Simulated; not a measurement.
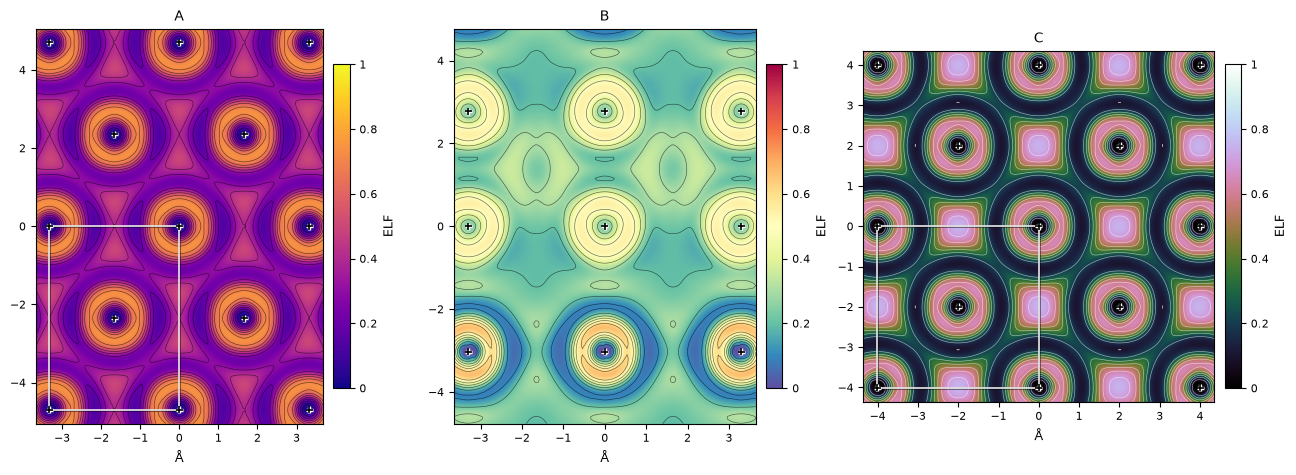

The ELF of 3 systems, each on a plane through atoms (crosses mark nuclei in the plane).

All numbers below come from Kohn-Sham DFT of a periodic cell, PBEsol, built-in PAW.

System 1: Ta, the (011) plane of the conventional cell. Space group Im-3m; computed pressure about −8 GPa in this cell.

```yaml
crystal:
  lattice:
    - [3.32443, 0.00000, 0.00000]
    - [0.00000, 3.32443, 0.00000]
    - [0.00000, 0.00000, 3.32443]
  atoms:
    - { symbol: Ta, position: [0.00000, 0.00000, 0.00000] }
    - { symbol: Ta, position: [0.50000, 0.50000, 0.50000] }
```

System 2: Ti, the (010) plane of the conventional cell. Space group Fm-3m; computed pressure about 4 GPa in this cell.

```cif
data_structure
_symmetry_space_group_name_H-M 'P 1'
_symmetry_Int_Tables_number 1
_cell_length_a 4.0051
_cell_length_b 4.0051
_cell_length_c 4.0051
_cell_angle_alpha 90.000
_cell_angle_beta 90.000
_cell_angle_gamma 90.000
_cell_volume 64.25
loop_
_atom_site_label
_atom_site_type_symbol
_atom_site_fract_x
_atom_site_fract_y
_atom_site_fract_z
_atom_site_occupancy
Ti1 Ti 0.00000 0.00000 0.00000 1
Ti2 Ti 0.50000 0.50000 0.00000 1
Ti3 Ti 0.50000 0.00000 0.50000 1
Ti4 Ti 0.00000 0.50000 0.50000 1
```

System 3: TiPd2, the (010) plane of the conventional cell. Space group I4/mmm; a cell that goes back to a database of computed crystals (as listed there, or changed since), not necessarily the ambient phase; computed pressure about −11 GPa in this cell.

```cif
data_structure
_symmetry_space_group_name_H-M 'P 1'
_symmetry_Int_Tables_number 1
_cell_length_a 3.2965
_cell_length_b 3.2965
_cell_length_c 8.8346
_cell_angle_alpha 90.000
_cell_angle_beta 90.000
_cell_angle_gamma 90.000
_cell_volume 96.00
loop_
_atom_site_label
_atom_site_type_symbol
_atom_site_fract_x
_atom_site_fract_y
_atom_site_fract_z
_atom_site_occupancy
Pd1 Pd 0.00000 0.00000 0.34314 1
Pd2 Pd 0.50000 0.50000 0.84314 1
Pd3 Pd 0.00000 0.00000 0.65686 1
Pd4 Pd 0.50000 0.50000 0.15687 1
Ti1 Ti 0.00000 0.00000 0.00000 1
Ti2 Ti 0.50000 0.50000 0.50000 1
```

Question: Match each panel to its system.

Answer: Panel A is system 1, Ta: the plane holds Ta. Ta–Ta (2.88 Å): the ELF is about 0.30 at the midpoint; no shared electron pair shows on this line. Panel B is system 3, TiPd2: the plane holds Pd and Ti. Pd–Pd (2.77 Å): the ELF is about 0.25 at the midpoint (no localised pair shows between them). Panel C is system 2, Ti: the plane holds Ti. Ti–Ti (2.83 Å): the ELF is about 0.20 at the midpoint; no localised pair shows between them.

Time and hardware: 3 timed runs behind this (PBEsol single point) took 1.1 to 7.7 s of wall time each, on 1 to 2 threads of AMD EPYC 7R43 (Zen 3) or Intel Xeon at 2.3 GHz. Launch command of the longest: `dft run input.yaml --threads 1 --pin off --max-ram 3584MiB --backend cpu --events-out ev --progress --plain --runs-dir out`. The hosts were shared, so the times are rough. The program was a development build.
